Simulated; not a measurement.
# Nudged elastic band of Al16O25 (part 5 of 5)

Al16O25 (defect cell, 41 atoms in the cell); DFT PBE-D3(BJ), scalar-relativistic, plane waves, PAW, PAW set soft_1, spin-polarised; cutoff 420 eV, 2×2×2 k-mesh, Gaussian smearing of 0.05 eV, collinear spins. The structure derives from an entry of the Crystallography Open Database. The run did not end well. It belongs to a series of runs on one base structure; here: band between the two ends.

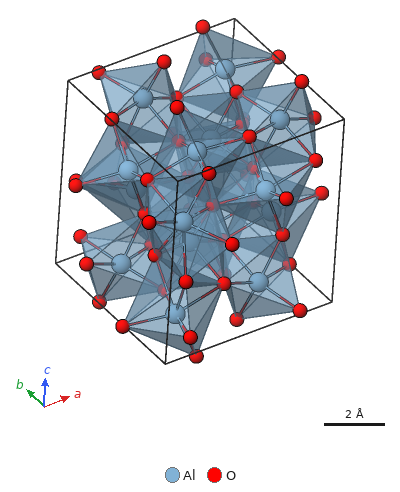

The input geometry (polyhedral view of the cell of the calculation, seen at an oblique angle; polyhedra are completed across the faces of the cell). An atom can appear more than once, as a periodic image.

### The last band as extended XYZ, continued
```
41
Lattice="-4.7540 -2.7447 4.3273 4.7540 -2.7447 4.3273 0.0000 5.4894 4.3273" Properties=species:S:1:pos:R:3:forces:R:3 image=7 energy=-22848.51307
Al    0.0349   -0.0991    4.5097    0.0679  -0.0860  -0.1674
Al    0.0118   -0.0307    1.8834   -0.0340   0.0647  -0.0726
Al    0.0017    0.0031    8.4030   -0.0066   0.0047   0.0138
Al   -0.0236    0.0317   11.0325   -0.0508   0.0627  -0.0400
O     0.9306    1.3823    7.5751   -0.1136   0.0174  -0.0762
O    -1.6868    0.0696    7.6251   -0.0136   0.0372  -0.0316
O     0.7639   -1.4704    7.5591    0.0512   0.0200   0.0060
O    -0.9184   -1.4215    5.3797    0.0109   0.0355  -0.0357
O     1.6630   -0.1332    5.3584   -0.0436   0.0107  -0.0931
O    -0.6084    1.1644    5.7214    0.0129  -0.1515   0.0791
Al    0.0112   -2.7408    8.8872   -0.0067   0.0221  -0.0280
Al    0.0197   -2.7498    6.2434    0.0345   0.0321  -0.0209
Al    0.0318    2.8110    3.9498   -0.2387   0.1046  -0.2587
Al    0.0171    2.7508    6.7470    0.0909   0.1152   0.0016
O    -3.8168    1.4118    7.5293   -0.0088   0.0940  -0.0485
O     3.1431    0.2739    7.3396   -0.2945  -0.3376  -0.0314
O     0.7360    1.2385    3.2342   -0.0422   0.0255  -0.0387
O     3.8595   -1.3831    5.4061    0.0119  -0.0022  -0.1188
O    -3.0960   -0.1218    5.4039   -0.0173   0.0017   0.0274
O    -0.7197   -1.2399    9.6914    0.0476   0.0441  -0.0685
Al   -2.3612    1.3634    8.8785   -0.0269  -0.0291   0.0253
Al   -2.4277    1.3905    6.2247   -0.1630   0.0734  -0.0323
Al    2.4085   -1.3644    4.0830    0.0349  -0.0243  -0.0008
Al    2.4204   -1.3935    6.7298    0.0346   0.2461  -0.0454
O    -1.4340   -2.7390    7.5658    0.0006   0.0132  -0.0299
O     0.7669   -1.2835    3.2163    0.0204   0.0331  -0.0309
O     3.1028    2.6808    7.5453   -0.0094  -0.0469  -0.0249
O     1.4059    2.7399    5.3654   -0.0624  -0.0681  -0.0408
O    -0.7439    1.2798    9.7265   -0.0429   0.0334  -0.0039
O    -3.0995   -2.6517    5.3872    0.0104   0.0120  -0.0307
Al    2.3851    1.3887    8.8618    0.0269  -0.0905  -0.0986
Al    2.3508    1.3949    6.1509    0.1234  -0.0697   0.0611
Al   -2.3809   -1.4064    4.0636    0.0046   0.0397  -0.0350
Al   -2.3628   -1.3850    6.7240   -0.0150   0.0003  -0.0027
O    -1.4329   -0.1369    3.1491   -0.0222   0.1305  -0.0290
O     0.7251   -4.0007    7.5755    0.0070   0.0142  -0.0236
O    -1.6437    2.6098    7.5363    0.0017   0.0186  -0.0770
O     1.4043    0.0649    9.7538   -0.0614   0.0489  -0.0370
O    -0.7061    3.9779    5.3608    0.0290   0.0905   0.0057
O     1.6615   -2.6321    5.3979    0.0142  -0.0047  -0.0454
O    -1.3667    1.7986    4.5302    0.6382  -0.5355   1.4982
41
Lattice="-4.7540 -2.7447 4.3273 4.7540 -2.7447 4.3273 0.0000 5.4894 4.3273" Properties=species:S:1:pos:R:3:forces:R:3 image=8 energy=-22848.92261
Al    0.0576   -0.0704    4.5011   -0.0095   0.0042  -0.0084
Al   -0.0087   -0.0114    1.8615    0.0036  -0.0022   0.0005
Al   -0.0214    0.0140    8.3863   -0.0018   0.0003   0.0043
Al   -0.0287    0.0446   11.0155   -0.0049  -0.0027  -0.0009
O     0.9664    1.4009    7.6341    0.0014   0.0008   0.0023
O    -1.7251    0.0807    7.6088    0.0038  -0.0016   0.0002
O     0.7395   -1.4540    7.5338   -0.0022  -0.0010  -0.0025
O    -0.9289   -1.3927    5.3410    0.0056   0.0016   0.0023
O     1.7127   -0.1384    5.3336   -0.0013  -0.0020   0.0015
O    -0.3425    1.1094    5.8871   -0.0034  -0.0029   0.0011
Al    0.0034   -2.7306    8.8557   -0.0008   0.0016  -0.0020
Al    0.0017   -2.7292    6.2121    0.0012  -0.0032  -0.0009
Al   -0.0226    2.7980    3.9723   -0.0063  -0.0004   0.0054
Al    0.0493    2.7565    6.7684   -0.0044   0.0054  -0.0064
O    -3.8570    1.4137    7.5356   -0.0017  -0.0004   0.0016
O     3.0989    0.1699    7.4337   -0.0049  -0.0016  -0.0078
O     0.7062    1.2559    3.2307    0.0030   0.0017   0.0014
O     3.8617   -1.3815    5.3579   -0.0032  -0.0016   0.0007
O    -3.1283   -0.1234    5.3991    0.0042   0.0011   0.0005
O    -0.7289   -1.2475    9.6890   -0.0016   0.0012  -0.0044
Al   -2.3911    1.3646    8.8789   -0.0010   0.0020  -0.0018
Al   -2.4754    1.3914    6.2397    0.0032   0.0015   0.0004
Al    2.4214   -1.3703    4.0520    0.0023  -0.0014  -0.0036
Al    2.3913   -1.3790    6.6807    0.0033   0.0046   0.0055
O    -1.4447   -2.7316    7.5268    0.0015   0.0017  -0.0021
O     0.7671   -1.2561    3.2049    0.0000  -0.0021  -0.0018
O     3.1100    2.6518    7.5336    0.0010   0.0034   0.0015
O     1.4204    2.7461    5.3784    0.0029  -0.0004   0.0011
O    -0.7584    1.2863    9.7093   -0.0034  -0.0005  -0.0013
O    -3.1119   -2.6352    5.3702   -0.0016  -0.0023  -0.0006
Al    2.3724    1.3755    8.8805    0.0075  -0.0069   0.0012
Al    2.3734    1.3750    6.1869    0.0017   0.0023   0.0030
Al   -2.3796   -1.3811    4.0355   -0.0002  -0.0006   0.0033
Al   -2.3923   -1.3740    6.7041   -0.0023  -0.0030   0.0001
O    -1.4537   -0.0763    3.1305    0.0014  -0.0012   0.0029
O     0.7249   -3.9842    7.5407    0.0006   0.0026   0.0019
O    -1.6510    2.6174    7.5095   -0.0003  -0.0037   0.0014
O     1.3926    0.0461    9.7340   -0.0028   0.0016  -0.0020
O    -0.7179    3.9799    5.3617    0.0029   0.0006   0.0006
O     1.6523   -2.6225    5.3786   -0.0003   0.0010  -0.0002
O    -1.2538    1.6333    4.8534    0.0070   0.0028   0.0017
```

### Outcome

```json
{"quantity": "outcome", "value": "not converged"}
{"quantity": "highest image above the start (band not converged)", "value": "0.000 eV"}
{"quantity": "highest image above the end", "value": "2.058 eV"}
{"quantity": "wall time", "value": "37 min (CPU time 2.1 h)"}
{"quantity": "peak memory", "value": "4.5 GiB"}
```

The run did not converge: “NEB band did not converge after 26 iterations: max|band force component| = 2.37e0 eV/Å (threshold 5.0e-2); raise `neb.max_iterations` in a new run, which can start from the last band evaluated (`neb.initial_path`, with `crystal.atoms` and `neb.final_atoms` set to its first and last images), add images, or start from endpoints closer to local minima …” Its last values aren't those of a finished run. Warnings of the run: a screening estimate came out negative during mixing; starting moments were lost or changed.

Hardware: 4 threads of AMD EPYC 7B13 (Zen 3). The host was shared, and the program was a development build.
